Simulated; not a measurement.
System: zincblende BeSe, space group F-43m, 2 atoms in the primitive cell, in a cell relaxed beforehand; cubic a = 5.162 Å. Here the cell is stretched along z by ±0.5 %, with x and y held, and the atoms are carried along without relaxing. Level of theory: r2SCAN, all-electron LAPW, no spin polarisation, no spin-orbit coupling, 8×8×8 k mesh, fixed occupations.

Unstrained, the conduction levels that are followed lie 3.12 eV (X), 4.90 eV (L) and 5.04 eV (Γ) above the valence top at Γ.

Question: How will the band edges respond?

Answer: For each 1 % of strain: +68 meV at X [001], −3 meV at X [100]/[010], −37 meV at L and −79 meV at Γ. For the X valleys E[001] − E[100] = Ξu (εzz − εxx), and the splitting is +72 meV for 1 %, so Ξu = 7.2 eV. The threefold valence top splits at 55 meV for each 1 % of strain; under tension the single level lies below the pair. With E(single) − E(pair) = 3b (εzz − εxx), b = −1.85 eV.

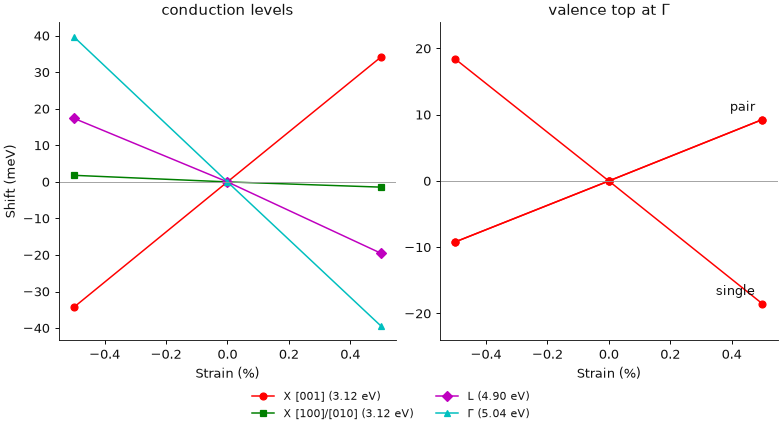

Shifts of the lowest conduction level at the points named, against the centre of the valence top at Γ (unstrained energies in the legend), and the splitting of that top about its centre. Directions are on the cubic axes.

Spin-orbit coupling is left out, which matters for Se. LDA, GGA and most meta-GGA functionals understate gaps. Spin-orbit coupling, left out here, splits this threefold top even without strain.

Timing: 3 timed runs behind this (inputs of 2 atoms) took 9.5 to 16 s of wall time each, on one thread of Intel Xeon Platinum 8488C (Sapphire Rapids). Launch command: `dft run input.yaml --threads 1 --pin off --max-ram 3072MiB --backend cpu --events-out ev --progress --plain --runs-dir out`. The hosts were shared, so the times are rough. The program was a development build.
